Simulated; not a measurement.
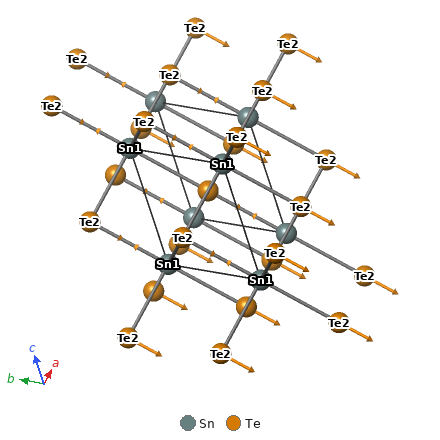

The system is SnTe (Fm-3m, No. 225; 2 atoms in the cell); the picture shows the reference structure; orange arrows give the pattern of the mode. The energy is mapped over a normal mode and a strain (zone-centre modes of the 2-atom cell of this scan) (x, y and z along the cube axes). The first coordinate is: amplitude of mode 1 (48i cm⁻¹), largest displacement in the unstrained cell; the second: equal normal strain along x, y and z. Nothing is relaxed (the pattern is fixed in fractional coordinates). Grid: 11 × 7 points; 42 points were computed and 35 follow by symmetry. Points are written as (first, second). All energies are given in meV per cell relative to the relaxed high-symmetry cell. Method: DFT PBE, scalar-relativistic, plane waves, PAW. Settings: cutoff 420 eV, k-mesh 10×10×10, gaussian smearing 0.03 eV, no spin polarisation.

Its coordinates:

```xyz
2
Lattice="0.0000 3.2062 3.2062 3.2062 0.0000 3.2062 3.2062 3.2062 0.0000" Properties=species:S:1:pos:R:3 pbc="T T T"
Sn    0.0000    0.0000    0.0000
Te    3.2062    3.2062    3.2062
```

Range: amplitude of mode 1 (48i cm⁻¹), largest displacement in the unstrained cell from −0.092 to 0.092 Å; equal normal strain along x, y and z from −2.50 to 2.50 %.

What landscape does the calculation give?

The lowest grid point is at (−0.055 Å, 0.00 %), −1.3 meV from the relaxed high-symmetry cell; the map holds 2 wells of about this depth. It is the only kind of minimum in the scanned range. The highest grid point, (−0.092 Å, −2.50 %), lies 62.5 meV above the lowest. On the interpolated surface the easiest way out of the lowest well to a well of about the same depth near (0.055 Å, 0.00 %) passes a barrier of about 1.4 meV, counted from the interpolated bottom of the well.

```tsv
second ↓, first →	−0.092	−0.074	−0.055	−0.037	−0.018	0.000	0.018	0.037	0.055	0.074	0.092
2.50	34.1	36.7	39.4	41.8	43.4	44.0	43.4	41.8	39.4	36.7	34.1
1.67	13.7	15.1	16.9	18.7	19.9	20.4	19.9	18.7	16.9	15.1	13.7
0.83	2.0	2.1	3.0	4.1	5.0	5.3	5.0	4.1	3.0	2.1	2.0
0.00	0.1	−1.1	−1.3	−0.8	−0.3	0.0	−0.3	−0.8	−1.3	−1.1	0.1
−0.83	8.7	6.0	4.8	4.5	4.7	4.8	4.7	4.5	4.8	6.0	8.7
−1.67	28.8	24.7	22.4	21.3	20.9	20.9	20.9	21.3	22.4	24.7	28.8
−2.50	61.2	55.6	52.1	50.1	49.2	48.9	49.2	50.1	52.1	55.6	61.2
```

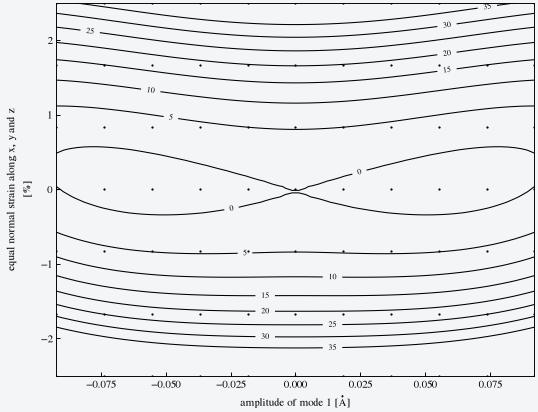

Drawn: contour lines labelled in meV (none above 35), dots at the grid points. Between grid points the surface is interpolated.

The whole map (42 points run) took 9 min on 1 thread of Arm Neoverse V1, with other jobs on the host.
